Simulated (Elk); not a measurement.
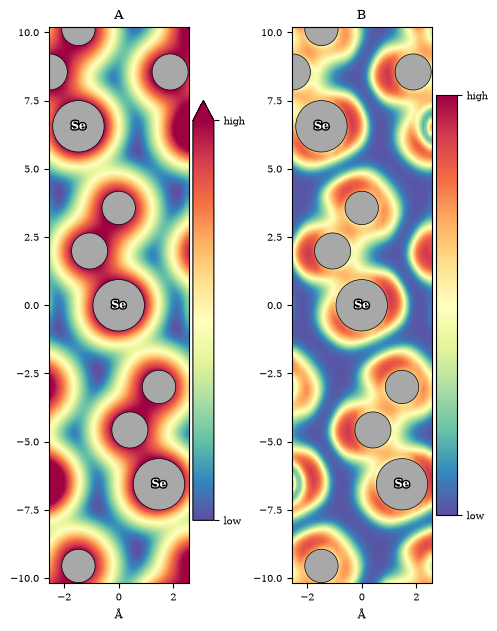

Se: 2 fields on the (110) plane of the conventional cell, with unlabelled colour scales. Grey discs cover the atomic cores.

Space group R-3.

These are results of Elk 11.2.3 (patched build), DFT, PBE, all-electron APW+lo, Dirac cores, scalar-relativistic bands, not measurements.

The panels show electron density and electron localisation function in some order. Assign them.

Panel A: electron density. Panel B: electron localisation function.

Timing: the Elk run behind this (6 atoms in its input) took 9.8 min on 2 threads of Arm Neoverse V1. Launch command: `OMP_NUM_THREADS=2 elk`. The host was shared with other jobs.
